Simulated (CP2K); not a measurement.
**Run report: Se, geometry relaxation (part 3 of 4)**

Se (3 atoms in the cell); DFT, PBE, Gaussian and plane waves, basis DZVP-MOLOPT-SR-GTH, GTH potentials (CP2K 2026.2); 5×5×5 k-mesh. The structure derives from an entry of the Crystallography Open Database. The geometry comes from this level: r2scan-rvv10.

Geometry of the input (Å; fractional positions):
```
4.2926  0.0000  0.0000
-2.1463  3.7175  0.0000
0.0000  -0.0000  5.0409
Se 0.2285  0.0000  0.3333
Se -0.0000  0.2285  0.6667
Se 0.7715  0.7715  0.0000
```

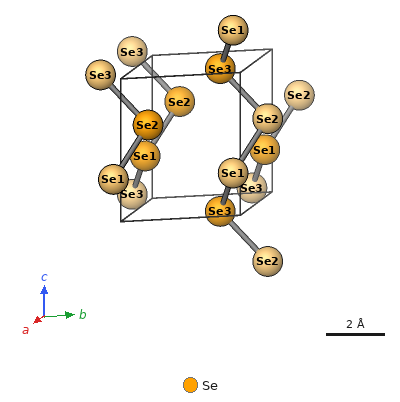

**Figure 1.** The starting structure (ball-and-stick view of the cell of the calculation, seen slightly off an axis; neighbours outside the cell are drawn fainter; atoms are numbered from 1 in the order of the input).

## Output, continued
```
  Overlap energy of the core charge distribution:               0.00000000529673
  Self energy of the core charge distribution:                -59.73772061093890
  Core Hamiltonian energy:                                     13.26467423688904
  Hartree energy:                                              24.31297116040889
  Exchange-correlation energy:                                 -6.12556336717050
  Electronic entropic energy:                                  -0.00000000000000
  Fermi energy:                                                 0.12098239517465

  Total energy:                                               -28.28563857551474
  Total energy (extrapolated to T->0):                        -28.28563857551474

 ENERGY| Total FORCE_EVAL ( QS ) energy [hartree]            -28.285631885890563

 FORCES| Atomic forces [hartree/bohr]
 FORCES|   Atom     x               y               z               |f|
 FORCES|      1  8.04986400E-04 -1.11875192E-03 -1.27695307E-03   1.87888746E-03
 FORCES|      2 -1.36883450E-03  1.50252415E-04  1.28344101E-03   1.88241986E-03
 FORCES|      3  5.63802606E-04  9.68423650E-04 -6.48795961E-06   1.12060691E-03
 FORCES| Sum    -4.54965435E-08 -7.58513429E-08 -1.13216913E-11
 FORCES| Total atomic force                                       8.84497700E-08

 STRESS| Analytical stress tensor [bar]
 STRESS|                        x                   y                   z
 STRESS|      x        1.13418403095E+03  -2.23666814513E+03  -2.83249703932E+03
 STRESS|      y       -2.23666814513E+03  -1.37107575216E+03   1.68539588579E+03
 STRESS|      z       -2.83249703932E+03   1.68539588579E+03  -7.75598806807E+01
 STRESS| 1/3 Trace                                            -1.04817200631E+02
 STRESS| Determinant                                           2.96422607026E+10

 STRESS| Eigenvectors and eigenvalues of the analytical stress tensor [bar]
 STRESS|                        1                   2                   3
 STRESS| Eigenvalues  -2.68296686377E+03  -2.34430868744E+03   4.71282394932E+03
 STRESS|      x           0.480158328281      0.515247215353      0.709907238203
 STRESS|      y           0.876042758510     -0.240443124695     -0.418014579948
 STRESS|      z          -0.044688533698      0.822622277146     -0.566829360653

 SPGR STRESS| Symmetrized stress tensor [GPa]
 SPGR STRESS|                        x                   y                   z
 SPGR STRESS|      x       -6.57475322364E-03  -1.17675830992E-04   2.48335588605E-20
 SPGR STRESS|      y       -1.17675830992E-04  -6.70656419849E-03  -4.48249191973E-20
 SPGR STRESS|      z        2.48335588605E-20  -4.48249191973E-20  -7.75598806807E-03
 SPGR STRESS| 1/3 Trace                                            -7.01243516340E-03
 SPGR STRESS| Determinant                                          -3.41885171594E-07

 SPGR STRESS| Eigenvectors and eigenvalues of the symmetrized stress tensor [GPa]
 SPGR STRESS|                        1                   2                   3
 SPGR STRESS| Eigenvalues  -7.75598806807E-03  -6.77553322487E-03  -6.50578419727E-03
 SPGR STRESS|      x          -0.000000000000      0.505646614340      0.862740691869
 SPGR STRESS|      y           0.000000000000      0.862740691869     -0.505646614340
 SPGR STRESS|      z           1.000000000000     -0.000000000000      0.000000000000

 OPT| **************************************************************************
 OPT| Step number                                                             18
 OPT| Optimization method                                                   BFGS
 OPT| Total energy [hartree]                                      -28.2856318859
 OPT| Internal pressure [bar]                                     -70.1243516340
 OPT| Effective energy change [hartree]                            -0.0000050805
 OPT| Predicted energy change [hartree]                            -0.0000004763
 OPT| Scaling factor                                                0.0000000000
 OPT| Step size                                                     0.0077485410
 OPT| Trust radius                                                  0.4724315332
 OPT| Decrease in energy                                                     YES
 OPT| Used time [s]                                                        6.091
 OPT|
 OPT| Maximum step size                                             0.0077485410
 OPT| Convergence limit for maximum step size                       0.0030000000
 OPT| Maximum step size is converged                                          NO
 OPT|
 OPT| RMS step size                                                 0.0030682752
 OPT| Convergence limit for RMS step size                           0.0015000000
 OPT| RMS step size is converged                                              NO
 OPT|
 OPT| Maximum gradient                                              0.0000501177
 OPT| Convergence limit for maximum gradient                        0.0003000000
 OPT| Maximum gradient is converged                                          YES
 OPT|
 OPT| RMS gradient                                                  0.0000189745
 OPT| Convergence limit for RMS gradient                            0.0003000000
 OPT| RMS gradient is converged                                              YES
 OPT|
 OPT| Pressure deviation [bar]                                    -70.1243516340
 OPT| Pressure tolerance [bar]                                    300.0000000000
 OPT| Pressure is converged                                                  YES
 OPT| **************************************************************************
 OPT| Estimated peak process memory after this step [MiB]                    230

 --------------------------
 OPTIMIZATION STEP:     19
 --------------------------

 CELL| Volume [angstrom^3]:                                            87.174997
 CELL| Vector a [angstrom]:       4.426     0.000     0.000   |a| =     4.425621
 CELL| Vector b [angstrom]:      -2.146     3.871     0.000   |b| =     4.425969
 CELL| Vector c [angstrom]:      -0.000     0.000     5.088   |c| =     5.088444
 CELL| Angle (b,c), alpha [degree]:                                    90.000000
 CELL| Angle (a,c), beta  [degree]:                                    90.000000
 CELL| Angle (a,b), gamma [degree]:                                   118.998795
 CELL| Numerically orthorhombic:                                              NO
 CELL| Periodicity                                                           XYZ

 Extrapolation method: initial_guess

 Number of electrons:                                                         18
 Number of occupied orbitals:                                                  9
 Number of molecular orbitals:                                                18

 Number of orbital functions:                                                 39
 Number of independent orbital functions:                                     39

 SCF WAVEFUNCTION OPTIMIZATION

  ------------------------------------------------------------------------------
     1 Broy./Diag. 0.30E+00    0.6     0.42534735       -28.3605282605 -2.84E+01
     2 Broy./Diag. 0.30E+00    0.5     0.00830041       -28.3297188040  3.08E-02
     3 Broy./Diag. 0.30E+00    0.5     0.01828256       -28.2921318745  3.76E-02
     4 Broy./Diag. 0.30E+00    0.6     0.00283841       -28.2826688117  9.46E-03
     5 Broy./Diag. 0.30E+00    0.5     0.00065314       -28.2866734484 -4.00E-03
     6 Broy./Diag. 0.30E+00    0.5     0.00024794       -28.2858292841  8.44E-04
     7 Broy./Diag. 0.30E+00    0.5     0.00001495       -28.2854502813  3.79E-04
     8 Broy./Diag. 0.30E+00    0.5     0.00001050       -28.2855745999 -1.24E-04
     9 Broy./Diag. 0.30E+00    0.5     0.00000537       -28.2856352895 -6.07E-05
    10 Broy./Diag. 0.30E+00    0.5     0.00000073       -28.2856403201 -5.03E-06

  *** SCF run converged in    10 steps ***

  Electronic density on regular grids:        -18.0000000000        0.0000000000
  Core density on regular grids:               17.9999999968       -0.0000000032
  Total charge density on r-space grids:       -0.0000000032
  Total charge density g-space grids:          -0.0000000032

  Overlap energy of the core charge distribution:               0.00000000528478
  Self energy of the core charge distribution:                -59.73772061093890
  Core Hamiltonian energy:                                     13.26484683924797
  Hartree energy:                                              24.31289728492134
  Exchange-correlation energy:                                 -6.12566383858652
  Electronic entropic energy:                                  -0.00000000000000
  Fermi energy:                                                 0.12121213457918

  Total energy:                                               -28.28564032007133
  Total energy (extrapolated to T->0):                        -28.28564032007133

 ENERGY| Total FORCE_EVAL ( QS ) energy [hartree]            -28.285633672542438

 FORCES| Atomic forces [hartree/bohr]
 FORCES|   Atom     x               y               z               |f|
 FORCES|      1  8.03359460E-04 -1.10623889E-03 -1.26191953E-03   1.86053535E-03
 FORCES|      2 -1.35713051E-03  1.54975525E-04  1.26820839E-03   1.86391340E-03
 FORCES|      3  5.53730822E-04  9.51196847E-04 -6.28887925E-06   1.10065109E-03
 FORCES| Sum    -4.02244574E-08 -6.65131530E-08 -1.09771764E-11
 FORCES| Total atomic force                                       7.77303455E-08

 STRESS| Analytical stress tensor [bar]
 STRESS|                        x                   y                   z
 STRESS|      x        1.17995555429E+03  -2.21727856504E+03  -2.80694332817E+03
 STRESS|      y       -2.21727856504E+03  -1.30426618950E+03   1.66948814322E+03
 STRESS|      z       -2.80694332817E+03   1.66948814322E+03  -5.87788236263E+00
 STRESS| 1/3 Trace                                            -4.33961725240E+01
 STRESS| Determinant                                           2.78064435643E+10

 STRESS| Eigenvectors and eigenvalues of the analytical stress tensor [bar]
 STRESS|                        1                   2                   3
 STRESS| Eigenvalues  -2.60453998716E+03  -2.25663989402E+03   4.73099136360E+03
 STRESS|      x           0.481545868957      0.514545623487      0.709476128873
 STRESS|      y           0.875401777100     -0.243358939694     -0.417669911678
 STRESS|      z          -0.042252866655      0.822203884582     -0.567622645283

 SPGR STRESS| Symmetrized stress tensor [GPa]
 SPGR STRESS|                        x                   y                   z
 SPGR STRESS|      x       -1.10300689267E-03  -1.95094773890E-05   4.15528694883E-18
 SPGR STRESS|      y       -1.95094773890E-05  -1.12486577843E-03  -2.08006834465E-18
 SPGR STRESS|      z        4.15528694883E-18  -2.08006834465E-18  -5.87788236263E-04
 SPGR STRESS| 1/3 Trace                                            -9.38553635787E-04
 SPGR STRESS| Determinant                                          -7.29065541273E-10

 SPGR STRESS| Eigenvectors and eigenvalues of the symmetrized stress tensor [GPa]
 SPGR STRESS|                        1                   2                   3
 SPGR STRESS| Eigenvalues  -1.13629863484E-03  -1.09157403626E-03  -5.87788236263E-04
 SPGR STRESS|      x           0.505596604794      0.862770000186      0.000000000000
 SPGR STRESS|      y           0.862770000186     -0.505596604794     -0.000000000000
 SPGR STRESS|      z          -0.000000000000     -0.000000000000      1.000000000000

 OPT| **************************************************************************
 OPT| Step number                                                             19
 OPT| Optimization method                                                   BFGS
 OPT| Total energy [hartree]                                      -28.2856336725
 OPT| Internal pressure [bar]                                      -9.3855363579
 OPT| Effective energy change [hartree]                            -0.0000017867
 OPT| Predicted energy change [hartree]                            -0.0000000376
 OPT| Scaling factor                                                0.0000000000
 OPT| Step size                                                     0.0035203772
 OPT| Trust radius                                                  0.4724315332
 OPT| Decrease in energy                                                     YES
 OPT| Used time [s]                                                        6.263
 OPT|
 OPT| Maximum step size                                             0.0035203772
 OPT| Convergence limit for maximum step size                       0.0030000000
 OPT| Maximum step size is converged                                          NO
 OPT|
 OPT| RMS step size                                                 0.0012688330
 OPT| Convergence limit for RMS step size                           0.0015000000
 OPT| RMS step size is converged                                             YES
 OPT|
 OPT| Maximum gradient                                              0.0000435232
 OPT| Convergence limit for maximum gradient                        0.0003000000
 OPT| Maximum gradient is converged                                          YES
 OPT|
 OPT| RMS gradient                                                  0.0000160721
 OPT| Convergence limit for RMS gradient                            0.0003000000
 OPT| RMS gradient is converged                                              YES
 OPT|
 OPT| Pressure deviation [bar]                                     -9.3855363579
 OPT| Pressure tolerance [bar]                                    300.0000000000
 OPT| Pressure is converged                                                  YES
 OPT| **************************************************************************
 OPT| Estimated peak process memory after this step [MiB]                    230

 --------------------------
 OPTIMIZATION STEP:     20
 --------------------------

 CELL| Volume [angstrom^3]:                                            87.170795
 CELL| Vector a [angstrom]:       4.426     0.000     0.000   |a| =     4.425505
 CELL| Vector b [angstrom]:      -2.146     3.871     0.000   |b| =     4.425853
 CELL| Vector c [angstrom]:      -0.000     0.000     5.089   |c| =     5.088508
 CELL| Angle (b,c), alpha [degree]:                                    90.000000
 CELL| Angle (a,c), beta  [degree]:                                    90.000000
 CELL| Angle (a,b), gamma [degree]:                                   118.999643
 CELL| Numerically orthorhombic:                                              NO
 CELL| Periodicity                                                           XYZ

 Extrapolation method: initial_guess

 Number of electrons:                                                         18
 Number of occupied orbitals:                                                  9
 Number of molecular orbitals:                                                18

 Number of orbital functions:                                                 39
 Number of independent orbital functions:                                     39

 SCF WAVEFUNCTION OPTIMIZATION

  ------------------------------------------------------------------------------
     1 Broy./Diag. 0.30E+00    0.4     0.42533291       -28.3605489129 -2.84E+01
     2 Broy./Diag. 0.30E+00    0.5     0.00830047       -28.3297153600  3.08E-02
     3 Broy./Diag. 0.30E+00    0.5     0.01828222       -28.2921315385  3.76E-02
     4 Broy./Diag. 0.30E+00    0.5     0.00283854       -28.2826682567  9.46E-03
     5 Broy./Diag. 0.30E+00    0.5     0.00065311       -28.2866733688 -4.01E-03
     6 Broy./Diag. 0.30E+00    0.7     0.00024792       -28.2858293570  8.44E-04
     7 Broy./Diag. 0.30E+00    0.5     0.00001494       -28.2854504203  3.79E-04
     8 Broy./Diag. 0.30E+00    0.6     0.00001050       -28.2855747484 -1.24E-04
     9 Broy./Diag. 0.30E+00    0.7     0.00000536       -28.2856353986 -6.07E-05
    10 Broy./Diag. 0.30E+00    0.6     0.00000073       -28.2856404200 -5.02E-06

  *** SCF run converged in    10 steps ***

  Electronic density on regular grids:        -18.0000000000        0.0000000000
  Core density on regular grids:               17.9999999968       -0.0000000032
  Total charge density on r-space grids:       -0.0000000032
  Total charge density g-space grids:          -0.0000000032

  Overlap energy of the core charge distribution:               0.00000000528548
  Self energy of the core charge distribution:                -59.73772061093890
  Core Hamiltonian energy:                                     13.26487748938112
  Hartree energy:                                              24.31287964518921
  Exchange-correlation energy:                                 -6.12567694895806
  Electronic entropic energy:                                  -0.00000000000000
  Fermi energy:                                                 0.12122592768950

  Total energy:                                               -28.28564042004115
  Total energy (extrapolated to T->0):                        -28.28564042004115

 ENERGY| Total FORCE_EVAL ( QS ) energy [hartree]            -28.285633775508959

 FORCES| Atomic forces [hartree/bohr]
 FORCES|   Atom     x               y               z               |f|
 FORCES|      1  8.07776385E-04 -1.10534443E-03 -1.26093545E-03   1.86124883E-03
 FORCES|      2 -1.35849188E-03  1.59265936E-04  1.26721530E-03   1.86459123E-03
 FORCES|      3  5.50675193E-04  9.46011755E-04 -6.27986930E-06   1.09463274E-03
 FORCES| Sum    -4.03058567E-08 -6.67365673E-08 -1.03088626E-11
 FORCES| Total atomic force                                       7.79636557E-08

 STRESS| Analytical stress tensor [bar]
 STRESS|                        x                   y                   z
 STRESS|      x        1.19015779612E+03  -2.21564686088E+03  -2.80500209352E+03
 STRESS|      y       -2.21564686088E+03  -1.29230576662E+03   1.66829490025E+03
 STRESS|      z       -2.80500209352E+03   1.66829490025E+03   9.67993201670E-01
 STRESS| 1/3 Trace                                            -3.37266591016E+01
 STRESS| Determinant                                           2.75857641303E+10

 STRESS| Eigenvectors and eigenvalues of the analytical stress tensor [bar]
 STRESS|                        1                   2                   3
 STRESS| Eigenvalues  -2.59161149821E+03  -2.24689157147E+03   4.73732309237E+03
 STRESS|      x           0.481340640605      0.514547298145      0.709614166765
 STRESS|      y           0.875498123649     -0.242885620694     -0.417743474811
 STRESS|      z          -0.042593698934      0.822342783292     -0.567395914313
```

Timing: the PBE relaxation behind this (3 atoms in its input) took 2.3 min of wall time on 2 threads of Arm Neoverse N1. The command was `cp2k.psmp -i run.inp`. The host was shared with other jobs.
